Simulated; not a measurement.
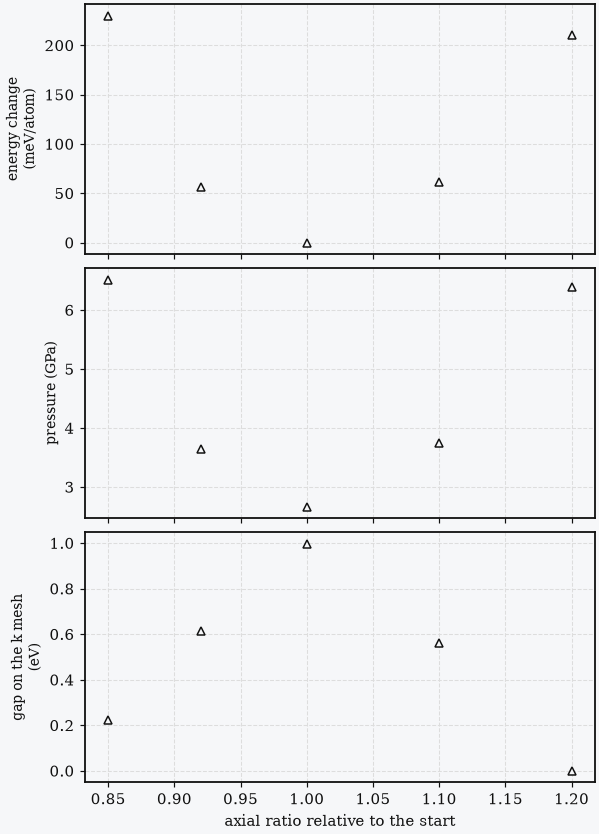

Plotted: energy change, pressure and gap on the k mesh against relative axial ratio for Ga₂AsP, space group R3m (No. 160).

Starting cell:
```xyz
4
Lattice="1.9651 1.1346 6.4173 -1.9651 1.1346 6.4173 0.0000 -2.2691 6.4173" Properties=species:S:1:pos:R:3 pbc="T T T"
Ga    0.0000    0.0000   19.2047
Ga    0.0000    0.0000    9.6739
P     0.0000    0.0000   12.0328
As    0.0000    0.0000    2.4052
```

Calculation: deformation of a crystal at fixed volume, lengths along the axis scaled against those across it, fractional coordinates fixed, by plane-wave density functional theory with PAW datasets, free energies less that of the undisturbed cell, pressure positive in compression; scalar-relativistic. Level: PBE, no spin polarisation.

| setting | value |
| --- | --- |
| wave cutoff | 420 eV |
| k mesh | 12×12×12 |
| occupations | Gaussian |
| smearing width | 0.05 eV |
| k shift | (0, 0, 0) (mesh steps) |
| start | as given |
| path | axial |
| axis direction | (0, 0, 1) (Cartesian unit vector) |

At which relative axial ratio is the energy change least?

The lowest computed point is at relative axial ratio 1.00 (0 meV/atom).

Read off the course of the pressure.

It goes from 6.515 GPa at relative axial ratio 0.85 to 6.390 GPa at 1.20, not monotonically, with a low of 2.665 GPa at 1.00.

What happens to the gap?

It is zero at relative axial ratio 1.20 and open elsewhere, at most 0.997 eV at 1.00.

Keep in mind: gap closes along the scan on a mesh chosen for the insulator; reference crystal is not relaxed; the atomic fractions, and in a volume scan the shape, are frozen while scaling, which makes layered, chain and framework solids too stiff.

Time and hardware: 5 of the runs behind this (PBE single point; inputs of 4 atoms) needed 72 to 84 s of wall time each (median 76 s), on one thread of Intel Xeon at 2.5 GHz (Skylake/Cascade Lake). Launch command: `dft run input.yaml --threads 1 --pin off --max-ram 2560MiB --backend cpu --events-out ev --progress --plain --runs-dir out`. The hosts were shared, and the program was a development build.
